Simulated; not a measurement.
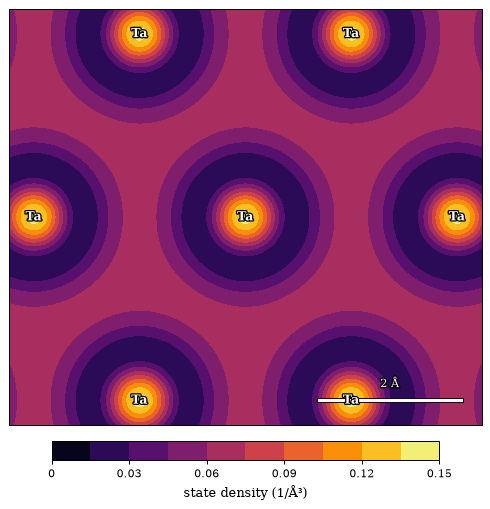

Ta. Density of the Kohn–Sham states from −8.1 to −5.4 eV about the Fermi level (the lower third of the occupied valence band), scaled to one electron a cell: a map on the (111) plane of the conventional cell.

Space group Fm-3m. Spin-orbit coupling, left out here, splits and shifts the levels of such heavy elements, by tenths of an eV up to several eV. This isn't the usual form at ambient conditions.

The calculation used DFT PBE, scalar-relativistic, plane waves, PAW.

The plotted fields are those of the smooth pseudo-waves, so they aren't physical inside the PAW spheres.

```
CELL_PARAMETERS angstrom
4.22000 0.00000 0.00000
0.00000 4.22000 0.00000
0.00000 0.00000 4.22000
ATOMIC_POSITIONS crystal
Ta 0.00000 0.00000 0.00000
Ta 0.50000 0.50000 0.00000
Ta 0.50000 0.00000 0.50000
Ta 0.00000 0.50000 0.50000
```

Describe these states.

Answer. Projected on a minimal set of atomic orbitals (Löwdin), they are Ta 6s (90 %).

Of two timed runs behind this, the shorter took 0.6 s of wall time and the longer 2.6 s, on 2 threads of Intel Xeon 6975P-C (Granite Rapids). The hosts were shared, and the program was a development build.
